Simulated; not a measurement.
## Electronic structure of NiSbS in real space

```
Ni Sb S
1.0
     5.87299    0.00000    0.00000
     0.00000    5.87299    0.00000
     0.00000    0.00000    5.87299
Ni Sb S
4 4 4
Direct
  0.98202 0.98202 0.98202
  0.51798 0.01798 0.48202
  0.48202 0.51798 0.01798
  0.01798 0.48202 0.51798
  0.62832 0.62832 0.62832
  0.87168 0.37168 0.12832
  0.12832 0.87168 0.37168
  0.37168 0.12832 0.87168
  0.38032 0.38032 0.38032
  0.11968 0.61968 0.88032
  0.88032 0.11968 0.61968
  0.61968 0.88032 0.11968
```

Space group P2₁3; changed on purpose from its base cell (volume × 0.97, shape and atoms relaxed); computed pressure about 3 GPa in this cell; computed without spin polarisation.

All numbers below come from an electronic-structure code, DFT r2SCAN, scalar-relativistic, plane waves, PAW.

Core electrons are frozen (PAW), and the valence fields are smoothed inside the atomic spheres.

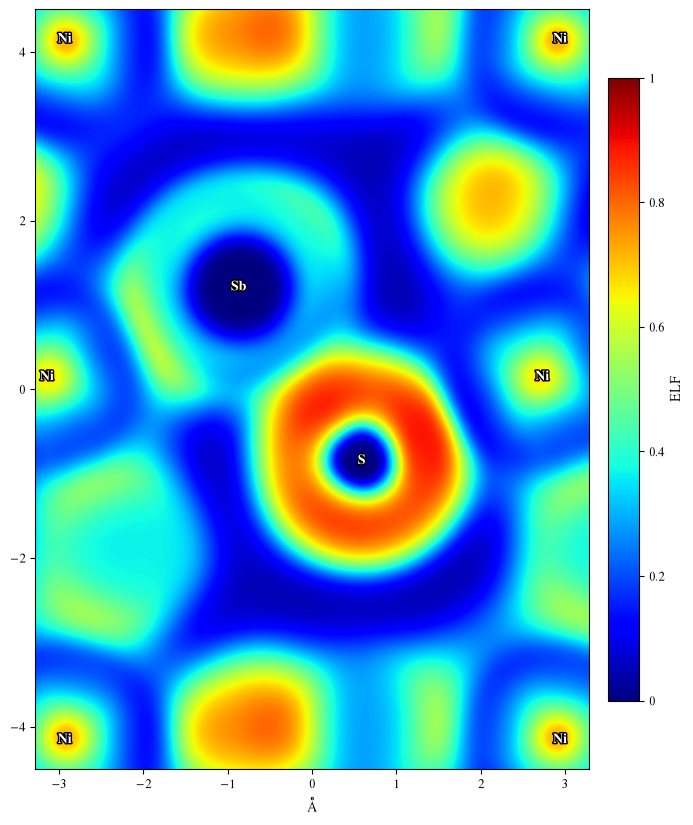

Figure 1. Electron localisation function on the (011) plane of the conventional cell.

Question: Describe what can be read from this map.

Answer: Atoms in the plane: Ni, Sb and S.
Ni–S (2.35 Å): the ELF peaks at about 0.90 in the valence shell of S, 0.8 Å from its nucleus, and is about 0.50 at the midpoint.
Sb–S (2.52 Å): the ELF peaks at about 0.85 in the valence shell of S, 0.8 Å from its nucleus, and is about 0.60 at the midpoint.
Ni–Sb (2.53 Å): the ELF reaches about 0.55 near the midpoint.
The features right at Ni lie inside the PAW spheres, where the map follows smoothed inner orbitals and isn't to be read closely.

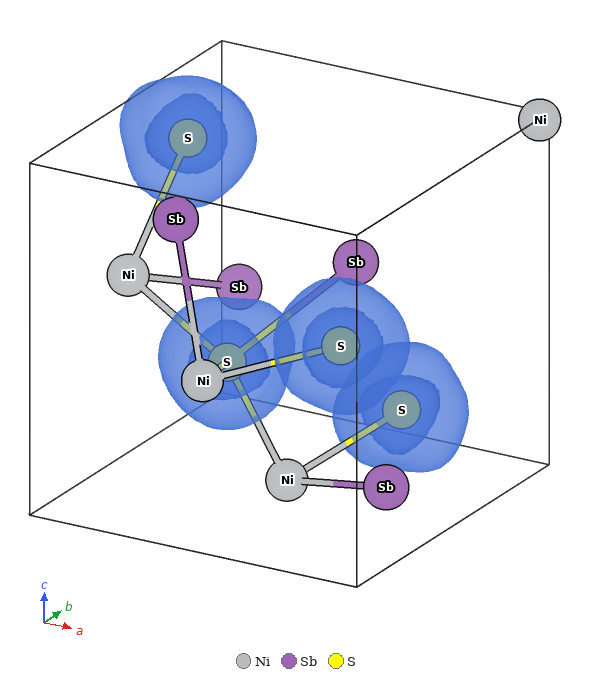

Figure 2. Isosurface of the electron localisation function at 0.75 (blue), seen at an oblique angle. Core shells and regions of very low density are left out. Sticks mark near contacts.

Question: What do the ELF domains correspond to?

Answer: The ELF exceeds this value in four regions wrapped around S (the valence shell of each), counted in one cell of 12 atoms. Any copies at cell faces, edges or corners count once.

Question: Does the calculation give a band gap?

Answer: It has no gap at the Fermi level in this calculation; for some compounds with open d or f shells that is a failure of the functional, or of the magnetic order tried, and not a property.

Cost: the r2SCAN relaxation behind this (12 atoms in its input) took 2.6 min (wall time) on 8 threads (processor not recorded). Command: `dft run input.yaml --threads 8 --pin off --max-ram 22528MiB --backend cpu --events-out ev --progress --plain --runs-dir out`. The program was a development build.
